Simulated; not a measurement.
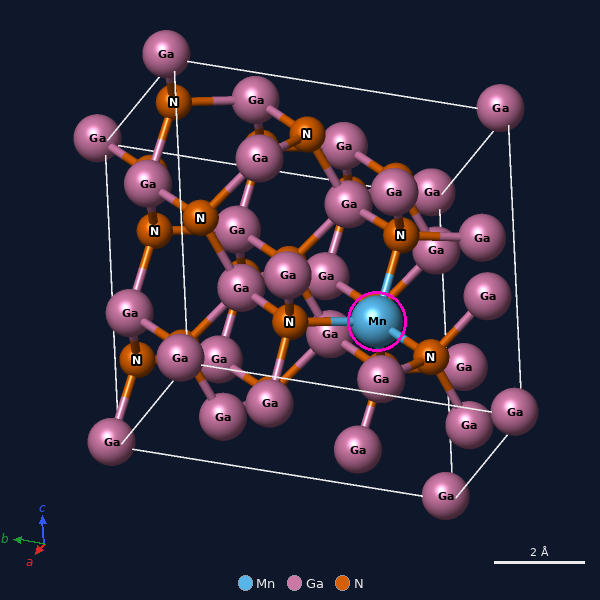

Ball-and-stick drawing of the structure, looking from a general direction. The wireframe shows the supercell. The host is GaN, in a cell of 36 sites, and the cell carries a charge of -1. A ring marks the defect's site.

What defect is present?

Answer. Manganese on a gallium site (a substitutional impurity). It is bonded to four N in a tetrahedral arrangement at about 2.0 Å.

Electronic-structure method: DFT PBEsol, scalar-relativistic, plane waves, PAW. Parameters: a 420 eV plane-wave basis, 2×2×2 k-mesh, Gaussian smearing of 0.01 eV, collinear spins.

Does the defective cell carry a moment?

Answer. Yes, a net moment of 5.0 μB per cell in this solution.

The atoms were relaxed in the host's cell with the program, DFT PBEsol, scalar-relativistic, plane waves, PAW.

Time and hardware: the PBEsol relaxation behind this (36 atoms in its input) took 79 s of wall time on 4 threads of AMD EPYC (Zen 3), with a peak memory of 1.8 GiB. The machine was shared with other jobs. The program was a development build.
